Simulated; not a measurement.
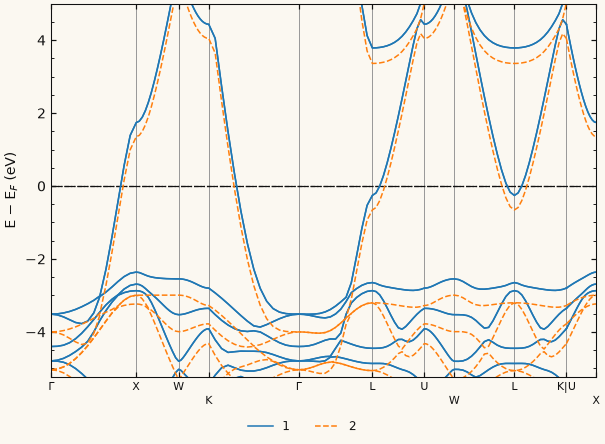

Band structures of fcc Ag, space group Fm-3m, 1 atom in the primitive cell (cubic a = 4.085 Å), by two methods on the same cell. Each is counted from its own Fermi level.

Which curve is which? The methods: PBE, PBE+SOC.

1 is PBE+SOC; 2 is PBE. PBE+SOC gives a metal and PBE gives a metal. Spin-orbit coupling splits levels that are degenerate without it.

Settings. PBE+SOC: built-in PAW, spin-orbit coupling, no magnetisation, 8×8×8 k mesh, 420 eV cutoff, Fermi-Dirac smearing of 0.05 eV. PBE: PseudoDojo stringent (PBE files), no spin polarisation, no spin-orbit coupling, 11×11×11 k mesh, 1116 eV cutoff, Fermi-Dirac smearing of 0.05 eV.

The cell is at 5 GPa in PBE+SOC and 4 GPa in PBE.

Of two timed runs behind this, the shorter needed 2.9 s of wall time and the longer 7 s, on 2 threads of Arm Neoverse N1 or Arm Neoverse V2. The hosts were shared, and the program was a development build.
